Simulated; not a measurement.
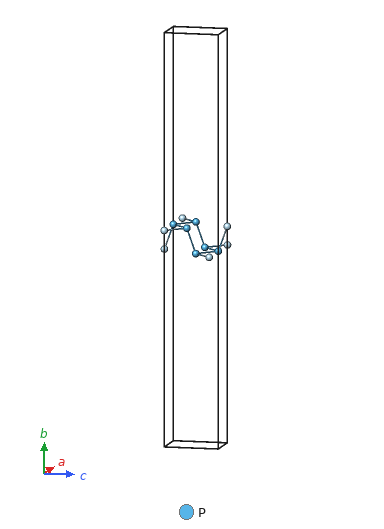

An orthographic ball-and-stick view of the structure, from the side at a slight tilt. The simulation cell is drawn as a box. Every bond is drawn to its end, so some atoms lie outside the box, in fainter colours.

P, a = 3.42 Å, b = 36.27 Å, c = 4.79 Å, α = 90.00°, β = 90.00°, γ = 90.00°.

All computed values are from the program, DFT PBEsol, scalar-relativistic, plane waves, PAW. Settings: a basis cut at 420 eV, an 8×1×6 mesh of k-points, Gaussian smearing of 0.05 eV, no spin polarisation.

What is the electronic character?

Answer. A semiconductor at this level, with a gap of 1.10 eV on the k-mesh (the true edges may lie between mesh points, so the gap can be somewhat smaller).

Origin of the cell: a structure listed in the Materials Project. The cell was then strained or its atoms displaced on purpose. The program was used for an electronic-structure calculation on it.

At this level of theory the run's own cell isn't at rest (force components up to 1.0 eV/Å), so its distances can differ from those at equilibrium, the more so the softer the solid.

The PBEsol single point behind this (4 atoms in its input) took 6 s (wall time) on 2 threads of AMD EPYC 7R43 (Zen 3), with a peak memory of 0.75 GiB. The command was `dft run input.yaml --threads 2 --pin off --max-ram 5120MiB --backend cpu --events-out ev --progress --plain --runs-dir out`. The host was shared, so the time is rough. The program was a development build.
